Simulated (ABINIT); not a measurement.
Effective mass calculation, with input and output: SnSe (part 2 of 2)

Continued. System: SnSe (Fm-3m, 2 atoms in the cell). Method: Kohn-Sham DFT of a periodic cell, LDA, PseudoDojo NC SR LDA v0.4.1 standard, no spin polarisation (ABINIT 10.8.3); cutoff 1088.46 eV, 6×6×6 k-mesh, fixed occupations. The structure derives from an entry of the Crystallography Open Database.

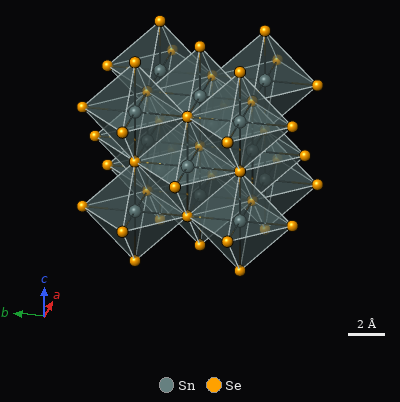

Figure 1. The input geometry (polyhedral view of the cell 4 times as large as that of the calculation, set on its symmetry axes, seen at an oblique angle; polyhedra are completed across the faces of the cell). An atom can appear more than once, as a periodic image.

The program's output, continued
```
--- !DatasetInfo
iteration_state: {dtset: 2, }
dimensions: {natom: 2, nkpt: 1, mband: 20, nsppol: 1, nspinor: 1, nspden: 1, mpw: 4446, }
cutoff_energies: {ecut:  40.0, pawecutdg:  -1.0, }
electrons: {nelect:   3.00000000E+01, charge:   0.00000000E+00, occopt:   1.00000000E+00, tsmear:   1.00000000E-02, }
meta: {optdriver: 0, ionmov: 0, optcell: 0, iscf: -2, paral_kgb: 0, }
...

 mkfilename : getden/=0, take file _DEN from output of DATASET   1.

 Exchange-correlation functional for the present dataset will be:
  LDA: Perdew-Wang 92 LSD fit to Ceperley-Alder data - ixc=7
  J.P.Perdew and Y.Wang, PRB 45, 13244 (1992)

 Real(R)+Recip(G) space primitive vectors, cartesian coordinates (Bohr,Bohr^-1):
 R(1)=  0.0000000  5.6880756  5.6880756  G(1)= -0.0879032  0.0879032  0.0879032
 R(2)=  5.6880756  0.0000000  5.6880756  G(2)=  0.0879032 -0.0879032  0.0879032
 R(3)=  5.6880756  5.6880756  0.0000000  G(3)=  0.0879032  0.0879032 -0.0879032
 Unit cell volume ucvol=  3.6806632E+02 bohr^3
 Angles (23,13,12)=  6.00000000E+01  6.00000000E+01  6.00000000E+01 degrees

 getcut: wavevector=  0.0000  0.0000  0.0000  ngfft=  48  48  48
         ecut(hartree)=     40.000   => boxcut(ratio)=   2.09588
--------------------------------------------------------------------------------

================================================================================
 Non-SCF case, kpt    1 (  0.50000  0.00000  0.00000), residuals and eigenvalues=
  6.11E-21  2.82E-21  2.04E-21  6.28E-21  6.95E-21  7.02E-21  7.41E-21  6.60E-21
  2.46E-21  9.73E-21  6.41E-21  9.76E-21  4.19E-21  5.39E-21  9.47E-21  3.83E-21
  5.85E-21  5.96E-21  1.12E-13  6.12E-06
 -1.5882E+00 -1.5882E+00 -1.5881E+00 -1.5881E+00 -1.5881E+00 -6.1898E-01
 -6.1898E-01 -6.1854E-01 -6.1816E-01 -6.1816E-01 -3.0661E-01 -1.2809E-01
  1.0011E-01  1.0011E-01  1.6671E-01  1.8875E-01  2.1422E-01  2.1422E-01
  4.7033E-01  5.4236E-01

--- !ResultsGS
iteration_state: {dtset: 2, }
comment   : Summary of ground state results
lattice_vectors:
- [  0.0000000,   5.6880756,   5.6880756, ]
- [  5.6880756,   0.0000000,   5.6880756, ]
- [  5.6880756,   5.6880756,   0.0000000, ]
lattice_lengths: [   8.04415,    8.04415,    8.04415, ]
lattice_angles: [ 60.000,  60.000,  60.000, ] # degrees, (23, 13, 12)
lattice_volume:   3.6806632E+02
convergence: {deltae:  0.000E+00, res2:  0.000E+00, residm:  9.761E-21, diffor:  0.000E+00, }
etotal    :  -1.99791655E+02
entropy   :   0.00000000E+00
fermie    :   1.66706985E-01
cartesian_stress_tensor: null
pressure_GPa: null
xred      :
- [  0.0000E+00,   0.0000E+00,   0.0000E+00, Sn]
- [  5.0000E-01,   5.0000E-01,   5.0000E-01, Se]
cartesian_forces: null
force_length_stats: {min: null, max: null, mean: null, }
...

 Integrated electronic density in atomic spheres:
 ------------------------------------------------
 Atom  Sphere_radius  Integrated_density
    1        2.00000         10.52064674
    2        2.00000         13.19200482
================================================================================

 ----iterations are completed or convergence reached----

 Mean square residual over all n,k,spin=   60.157E-22; max=  97.615E-22
 reduced coordinates (array xred) for    2 atoms
       0.000000000000      0.000000000000      0.000000000000
       0.500000000000      0.500000000000      0.500000000000

 cartesian coordinates (angstrom) at end:
    1      0.00000000000000     0.00000000000000     0.00000000000000
    2      3.00999999794551     3.00999999794551     3.00999999794551
 length scales=  1.000000000000  1.000000000000  1.000000000000 bohr
              =  0.529177210544  0.529177210544  0.529177210544 angstroms
 Eigenvalues (hartree) for nkpt=   1  k points:
 kpt#   1, nband= 20, wtk=  1.00000, kpt=  0.5000  0.0000  0.0000 (reduced coord)
  -1.58819   -1.58819   -1.58813   -1.58813   -1.58813   -0.61898   -0.61898   -0.61854
  -0.61816   -0.61816   -0.30661   -0.12809    0.10011    0.10011    0.16671    0.18875
   0.21422    0.21422    0.47033    0.54236

================================================================================
== DATASET  3 ==================================================================

--- !DatasetInfo
iteration_state: {dtset: 3, }
dimensions: {natom: 2, nkpt: 1, mband: 20, nsppol: 1, nspinor: 1, nspden: 1, mpw: 4446, }
cutoff_energies: {ecut:  40.0, pawecutdg:  -1.0, }
electrons: {nelect:   3.00000000E+01, charge:   0.00000000E+00, occopt:   1.00000000E+00, tsmear:   1.00000000E-02, }
meta: {optdriver: 1, rfelfd: 2, }
...

 mkfilename : getwfk/=0, take file _WFK from output of DATASET   2.

 mkfilename : getden/=0, take file _DEN from output of DATASET   1.

 Exchange-correlation functional for the present dataset will be:
  LDA: Perdew-Wang 92 LSD fit to Ceperley-Alder data - ixc=7
  J.P.Perdew and Y.Wang, PRB 45, 13244 (1992)

 Real(R)+Recip(G) space primitive vectors, cartesian coordinates (Bohr,Bohr^-1):
 R(1)=  0.0000000  5.6880756  5.6880756  G(1)= -0.0879032  0.0879032  0.0879032
 R(2)=  5.6880756  0.0000000  5.6880756  G(2)=  0.0879032 -0.0879032  0.0879032
 R(3)=  5.6880756  5.6880756  0.0000000  G(3)=  0.0879032  0.0879032 -0.0879032
 Unit cell volume ucvol=  3.6806632E+02 bohr^3
 Angles (23,13,12)=  6.00000000E+01  6.00000000E+01  6.00000000E+01 degrees
 setup1 : take into account q-point for computing boxcut.

 getcut: wavevector=  0.0000  0.0000  0.0000  ngfft=  48  48  48
         ecut(hartree)=     40.000   => boxcut(ratio)=   2.09588

--- Pseudopotential description ------------------------------------------------
- pspini: atom type   1  psp file is ./Sn.upf
  50.00000  14.00000  180309                  znucl, zion, pspdat
12 -1012 2 -1 1608                            pspcod,pspxc,lmax,lloc,mmax
     nproj     2     2     2

- pspini: atom type   2  psp file is ./Se.upf
  34.00000  16.00000  180309                  znucl, zion, pspdat
12 -1012 2 -1 1198                            pspcod,pspxc,lmax,lloc,mmax
     nproj     2     2     2

--------------------------------------------------------------------------------

 ==>  initialize data related to q vector <==

 The list of irreducible perturbations for this q vector is:
    1)    idir= 1    ipert=   3
    2)    idir= 2    ipert=   3
    3)    idir= 3    ipert=   3

================================================================================

--------------------------------------------------------------------------------
 Perturbation wavevector (in red.coord.)   0.000000  0.000000  0.000000
 Perturbation : derivative vs k along direction   1
 The set of symmetries contains only one element for this perturbation.
 symkpt : not enough symmetry to change the number of k points.

--------------------------------------------------------------------------------

--------------------------------------------------------------------------------

 Initialisation of the first-order wave-functions :
  ireadwf=   0

--- !BeginCycle
iteration_state: {dtset: 3, }
solver: {iscf: -3, nstep: 200, nline: 4, wfoptalg: 0, }
tolerances: {tolwfr: 1.00E-20, }
...

     iter   2DEtotal(Ha)        deltaE(Ha) residm    vres2
-ETOT  1  -72.485319143237     -7.249E+01 6.313E-02 0.000E+00
 ETOT  2  -72.527474176756     -4.216E-02 7.159E-05 0.000E+00
 ETOT  3  -72.527497095387     -2.292E-05 5.035E-08 0.000E+00
 ETOT  4  -72.527497135321     -3.993E-08 2.006E-10 0.000E+00
 ETOT  5  -72.527497135440     -1.188E-10 1.334E-12 0.000E+00
 ETOT  6  -72.527497135440     -2.984E-13 1.494E-14 0.000E+00
 ETOT  7  -72.527497135440     -9.948E-14 1.144E-16 0.000E+00
 ETOT  8  -72.527497135440      7.105E-14 1.495E-18 0.000E+00
 ETOT  9  -72.527497135440     -2.842E-14 1.139E-20 0.000E+00
 ETOT 10  -72.527497135440      1.421E-14 7.383E-21 0.000E+00

 At SCF step   10   max residual=  7.38E-21 < tolwfr=  1.00E-20 =>converged.
================================================================================

 ----iterations are completed or convergence reached----

 Mean square residual over all n,k,spin=   37.775E-22; max=  73.828E-22
 dfpt_looppert : ek2=    5.4908745972E+01
          f-sum rule ratio=    1.1696146880E+00
 Expectation of eigenvalue derivatives (hartree) for nkpt=   1  k points:
  (in case of degenerate eigenvalues, averaged derivative)
 kpt#   1, nband= 20, wtk=  1.00000, kpt=  0.5000  0.0000  0.0000 (reduced coord)
  -0.00000   -0.00000    0.00000   -0.00000   -0.00000    0.00000    0.00000   -0.00000
  -0.00000   -0.00000    0.00000   -0.00000    0.00000    0.00000   -0.00000   -0.00000
  -0.00000   -0.00000   -0.00000   -0.00002

 2DEtotal=   -0.7252749714E+02 Ha. Also 2DEtotal=   -0.197357373801E+04 eV
    (  non-var. 2DEtotal :   -7.2527497136E+01 Ha)

--------------------------------------------------------------------------------
 Perturbation wavevector (in red.coord.)   0.000000  0.000000  0.000000
 Perturbation : derivative vs k along direction   2
 The set of symmetries contains only one element for this perturbation.
 symkpt : not enough symmetry to change the number of k points.

--------------------------------------------------------------------------------

--------------------------------------------------------------------------------

 Initialisation of the first-order wave-functions :
  ireadwf=   0

--- !BeginCycle
iteration_state: {dtset: 3, }
solver: {iscf: -3, nstep: 200, nline: 4, wfoptalg: 0, }
tolerances: {tolwfr: 1.00E-20, }
...

     iter   2DEtotal(Ha)        deltaE(Ha) residm    vres2
-ETOT  1  -70.275158215084     -7.028E+01 5.802E-02 0.000E+00
 ETOT  2  -70.314770702744     -3.961E-02 9.387E-05 0.000E+00
 ETOT  3  -70.314806139117     -3.544E-05 4.191E-07 0.000E+00
 ETOT  4  -70.314806227697     -8.858E-08 1.393E-09 0.000E+00
 ETOT  5  -70.314806228030     -3.328E-10 9.951E-12 0.000E+00
 ETOT  6  -70.314806228032     -1.535E-12 7.045E-14 0.000E+00
 ETOT  7  -70.314806228032     -1.421E-14 6.476E-16 0.000E+00
 ETOT  8  -70.314806228032      8.527E-14 5.225E-18 0.000E+00
 ETOT  9  -70.314806228032      1.421E-14 4.535E-20 0.000E+00
 ETOT 10  -70.314806228032     -1.421E-14 9.908E-21 0.000E+00

 At SCF step   10   max residual=  9.91E-21 < tolwfr=  1.00E-20 =>converged.
================================================================================

 ----iterations are completed or convergence reached----

 Mean square residual over all n,k,spin=   51.891E-22; max=  99.080E-22
 dfpt_looppert : ek2=    5.4908745972E+01
          f-sum rule ratio=    1.0944412599E+00
 Expectation of eigenvalue derivatives (hartree) for nkpt=   1  k points:
  (in case of degenerate eigenvalues, averaged derivative)
 kpt#   1, nband= 20, wtk=  1.00000, kpt=  0.5000  0.0000  0.0000 (reduced coord)
   0.00000    0.00000    0.00000    0.00000    0.00000    0.00000    0.00000   -0.00000
   0.00000    0.00000   -0.00000    0.00000   -0.00000   -0.00000    0.00000   -0.00000
  -0.00000   -0.00000    0.00000   -0.00000

 2DEtotal=   -0.7031480623E+02 Ha. Also 2DEtotal=   -0.191336335108E+04 eV
    (  non-var. 2DEtotal :   -7.0314806228E+01 Ha)

--------------------------------------------------------------------------------
 Perturbation wavevector (in red.coord.)   0.000000  0.000000  0.000000
 Perturbation : derivative vs k along direction   3
 The set of symmetries contains only one element for this perturbation.
 symkpt : not enough symmetry to change the number of k points.

--------------------------------------------------------------------------------

--------------------------------------------------------------------------------

 Initialisation of the first-order wave-functions :
  ireadwf=   0

--- !BeginCycle
iteration_state: {dtset: 3, }
solver: {iscf: -3, nstep: 200, nline: 4, wfoptalg: 0, }
tolerances: {tolwfr: 1.00E-20, }
...

     iter   2DEtotal(Ha)        deltaE(Ha) residm    vres2
-ETOT  1  -70.275233473048     -7.028E+01 7.021E-02 0.000E+00
 ETOT  2  -70.314069140924     -3.884E-02 1.030E-04 0.000E+00
 ETOT  3  -70.314102761834     -3.362E-05 4.167E-07 0.000E+00
 ETOT  4  -70.314102837029     -7.520E-08 1.385E-09 0.000E+00
 ETOT  5  -70.314102837271     -2.419E-10 9.846E-12 0.000E+00
 ETOT  6  -70.314102837272     -9.521E-13 7.297E-14 0.000E+00
 ETOT  7  -70.314102837272      0.000E+00 6.632E-16 0.000E+00
 ETOT  8  -70.314102837272     -1.421E-14 5.500E-18 0.000E+00
 ETOT  9  -70.314102837272      1.421E-14 4.751E-20 0.000E+00
 ETOT 10  -70.314102837272     -2.842E-14 7.615E-21 0.000E+00

 At SCF step   10   max residual=  7.61E-21 < tolwfr=  1.00E-20 =>converged.
================================================================================

 ----iterations are completed or convergence reached----

 Mean square residual over all n,k,spin=   50.416E-22; max=  76.147E-22
 dfpt_looppert : ek2=    5.4908745972E+01
          f-sum rule ratio=    1.0944257413E+00
 Expectation of eigenvalue derivatives (hartree) for nkpt=   1  k points:
  (in case of degenerate eigenvalues, averaged derivative)
 kpt#   1, nband= 20, wtk=  1.00000, kpt=  0.5000  0.0000  0.0000 (reduced coord)
  -0.00000   -0.00000   -0.00000   -0.00000   -0.00000    0.00000    0.00000    0.00000
   0.00000    0.00000   -0.00000   -0.00000   -0.00000   -0.00000    0.00000    0.00000
  -0.00000   -0.00000    0.00000   -0.00004

 2DEtotal=   -0.7031410284E+02 Ha. Also 2DEtotal=   -0.191334421084E+04 eV
    (  non-var. 2DEtotal :   -7.0314102837E+01 Ha)

 CALCULATION OF EFFECTIVE MASSES
 NOTE : Additional infos (eff. mass eigenvalues, eigenvectors and, if degenerate, average mass) are available in stdout.

--- !WARNING
message: |

    Band(s)    15,
    are not band extrema, but saddle points;
    the transport equivalent formalism breaks down in these conditions.
    The associated tensor(s) will therefore not be printed.
...

 K-point ( 0.500, 0.000, 0.000) | band =    15
 Effective mass tensor:
     *** SADDLE POINT: TRANSPORT EQV. EFF. MASS NOT DEFINED (see WARNING above) ***
 Angular average effective mass 1/(<1/m>)=   0.2244502176
 Angular average effective mass for Frohlich model (<m**0.5>)**2=   0.5739183419
 Effective masses along directions: (cart. coord. / red. coord. -> eff. mass)
    1:   1.000000  0.000000  0.000000 /   0.000000  0.707107  0.707107 ->   0.2244502178
    2:   0.000000  1.000000  0.000000 /   0.707107  0.000000  0.707107 ->   0.2244502170
    3:   0.000000  0.000000  1.000000 /   0.707107  0.707107  0.000000 ->   0.2244502181
    4:   0.707107  0.707107  0.000000 /   0.408248  0.408248  0.816497 ->   0.1202913367
    5:   0.577350  0.577350  0.577350 /   0.577350  0.577350  0.577350 ->   0.1423039722

--- !WARNING
message: |

    Band(s)    16,
    are not band extrema, but saddle points;
    the transport equivalent formalism breaks down in these conditions.
    The associated tensor(s) will therefore not be printed.
...

 K-point ( 0.500, 0.000, 0.000) | band =    16
 Effective mass tensor:
     *** SADDLE POINT: TRANSPORT EQV. EFF. MASS NOT DEFINED (see WARNING above) ***
 Angular average effective mass 1/(<1/m>)=  -0.0664409810
 Angular average effective mass for Frohlich model (<m**0.5>)**2=  -0.1320127298
 Effective masses along directions: (cart. coord. / red. coord. -> eff. mass)
    1:   1.000000  0.000000  0.000000 /   0.000000  0.707107  0.707107 ->  -0.0664419593
    2:   0.000000  1.000000  0.000000 /   0.707107  0.000000  0.707107 ->  -0.0664405143
    3:   0.000000  0.000000  1.000000 /   0.707107  0.707107  0.000000 ->  -0.0664404696
    4:   0.707107  0.707107  0.000000 /   0.408248  0.408248  0.816497 ->  -0.0405196616
    5:   0.577350  0.577350  0.577350 /   0.577350  0.577350  0.577350 ->  -0.0465763761

 END OF EFFECTIVE MASSES SECTION

================================================================================

 ---- first-order wavefunction calculations are completed ----

 Total localisation tensor (bohr^2) in cartesian coordinates
  WARNING : still subject to testing - especially symmetries.
      direction              matrix element
   alpha     beta       real part   imaginary part
     1        1       3.6978876942    0.0000000000
     1        2       1.8489333292    0.0000000000
     1        3       1.8489543650    0.0000000000
     2        1       1.8489333292    0.0000000000
     2        2       7.4880256498   -0.0000000000
     2        3       5.6390923207   -0.0000000000
     3        1       1.8489543650    0.0000000000
     3        2       5.6390923207   -0.0000000000
     3        3       7.4880466857   -0.0000000000

 respfn : d/dk was computed, but no 2DTE, so no DDB output.

== END DATASET(S) ==============================================================
================================================================================

 -outvars: echo values of variables after computation  --------
            acell      1.0000000000E+00  1.0000000000E+00  1.0000000000E+00 Bohr
           etotal1    -1.9979165464E+02
           etotal3    -7.0314102837E+01
            fcart1    -0.0000000000E+00 -0.0000000000E+00 -0.0000000000E+00
                      -0.0000000000E+00 -0.0000000000E+00 -0.0000000000E+00
            rprim      0.0000000000E+00  5.6880756351E+00  5.6880756351E+00
                       5.6880756351E+00  0.0000000000E+00  5.6880756351E+00
                       5.6880756351E+00  5.6880756351E+00  0.0000000000E+00
           strten1     1.2887030717E-04  1.2887030717E-04  1.2887030717E-04
                       0.0000000000E+00  0.0000000000E+00  0.0000000000E+00
           xangst      0.0000000000E+00  0.0000000000E+00  0.0000000000E+00
                       3.0099999979E+00  3.0099999979E+00  3.0099999979E+00
             xred      0.0000000000E+00  0.0000000000E+00  0.0000000000E+00
                       5.0000000000E-01  5.0000000000E-01  5.0000000000E-01
 Calculation completed.
```

This output came from the following input.

The input
```
ndtset 3

pp_dirpath "./"
pseudos "Sn.upf, Se.upf"

acell 3*1.0
rprim
     0.0000000000     5.6880756351     5.6880756351
     5.6880756351     0.0000000000     5.6880756351
     5.6880756351     5.6880756351     0.0000000000
ntypat 2
znucl 50 34
natom 2
typat 1 2
xred
            0.0            0.0            0.0
            1/2            1/2            1/2

ecut 40.0

ixc 7

occopt 1

nstep 80
diemac 6.0

iomode 3
prteig 0
prtebands 0

kptopt1 1
ngkpt1 6 6 6
nshiftk1 1
shiftk1 0.0 0.0 0.0
nband1 15
tolvrs1 1.0e-14
prtden1 1
prtwf1 0

kptopt2 0
nkpt2 1
kpt2
  1/2 0.0 0.0
istwfk2 1*1
nband2 20
getden2 1
kptopt3 0
nkpt3 1
kpt3
  1/2 0.0 0.0
istwfk3 1*1
nband3 20
getden3 1

iscf2 -2
nbdbuf2 2
tolwfr2 1.0e-20
nstep2 200

iscf3 -3
getwfk3 2
rfelfd3 2
rfdir3 1 1 1
nqpt3 1
qpt3 0.0 0.0 0.0
tolwfr3 1.0e-20
nbdbuf3 2
nstep3 200
efmas3 1
efmas_bands3 15 16
efmas_calc_dirs3 1
efmas_n_dirs3 5
efmas_dirs3
  1 0 0
  0 1 0
  0 0 1
  1 1 0
  1 1 1
efmas_ntheta3 60
prtwf3 0
prtden3 0
prtpot3 0
```

Launch command:
```bash
abinit run.abi > log 2>&1
```

Results in brief

- outcome: converged
- space group (tolerance 0.01 Å): Fm-3m (225)
- electrons treated: 30
- free energy: −5436.6079 eV
- Fermi energy: 4.536 eV
- pressure: −3.79 GPa
- largest force (length of the vector): under 0.001 eV/Å
- hardware: 1 thread of Intel Xeon @ 2.50GHz (Skylake/Cascade Lake), 32 GiB of memory available, shared host
